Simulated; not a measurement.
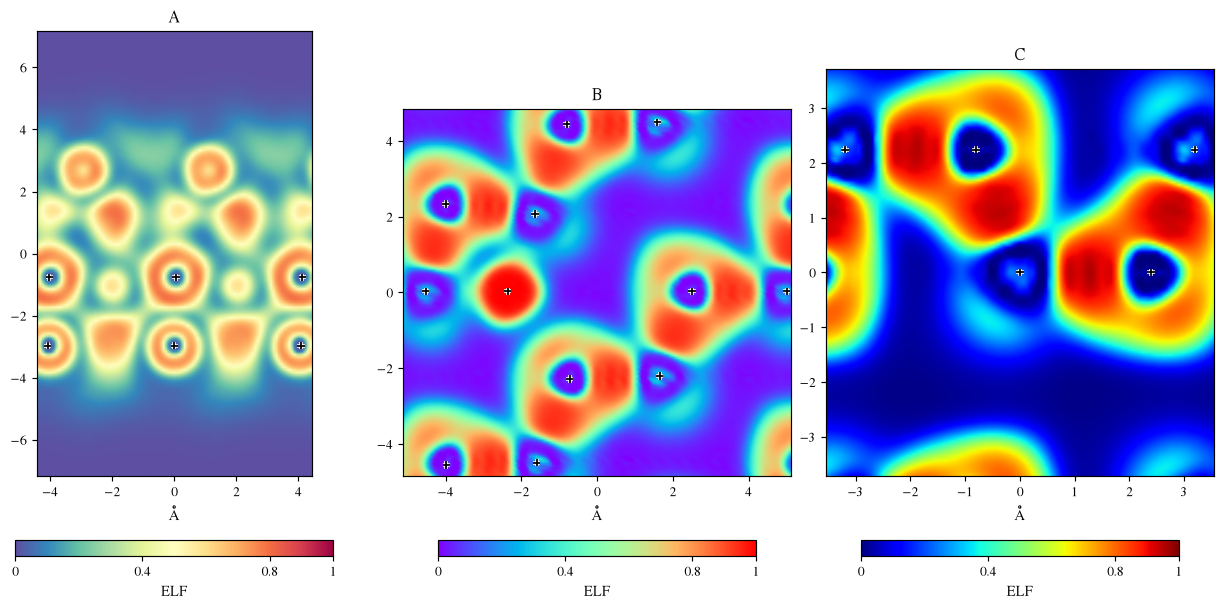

The electron localisation function of 3 systems, each on a plane through atoms (crosses mark nuclei in the plane).

These are results of an electronic-structure code, DFT PBE, scalar-relativistic, plane waves, PAW, not measurements.

System 1: AlP, the (110) plane of the conventional cell. Space group P6₃mc; a structure from a database of computed crystals, not necessarily the ambient phase.

```yaml
crystal:
  lattice:
    - [3.88762, 0.00000, 0.00000]
    - [-1.94381, 3.36678, 0.00000]
    - [0.00000, 0.00000, 6.38084]
  atoms:
    - { symbol: Al, position: [0.33333, 0.66667, 0.00005] }
    - { symbol: Al, position: [0.66667, 0.33333, 0.50005] }
    - { symbol: P, position: [0.33333, 0.66667, 0.37495] }
    - { symbol: P, position: [0.66667, 0.33333, 0.87495] }
```

System 2: Al16P16H (cell charge −1, with a compensating background) (cell with a defect), the (011̄) plane of the calculation cell. 

System 3: WC (slab), the (100) plane of the calculation cell, a cut from vacuum to vacuum. Relaxed with some atoms held in place (force components of up to 1.8 eV/Å remain on those).

**Match each panel to its system.**

Panel A is system 3, WC: the plane holds W and C. Panel B is system 2, Al16P16H: the plane holds Al, P and H. Al–H (2.17 Å): the ELF climbs to about 1 towards the hydrogen. Panel C is system 1, AlP: the plane holds Al and P. Al–P (2.38 Å): the ELF peaks at about 0.95 between the atoms (a shared electron pair).

Wall times: PBE cell relaxation (4 atoms), 10 s on 2 threads; PBE relaxation (2 runs, 32 to 33 atoms), 26 s to 10 min each on 4 threads. They ran on Arm Neoverse V1. Launch command of the longest: `dft run input.yaml --threads 4 --pin off --max-ram 10240MiB --backend cpu --events-out ev --progress --plain --runs-dir out`. This isn't a like-for-like benchmark. The hosts were shared with other jobs. The program was a development build.
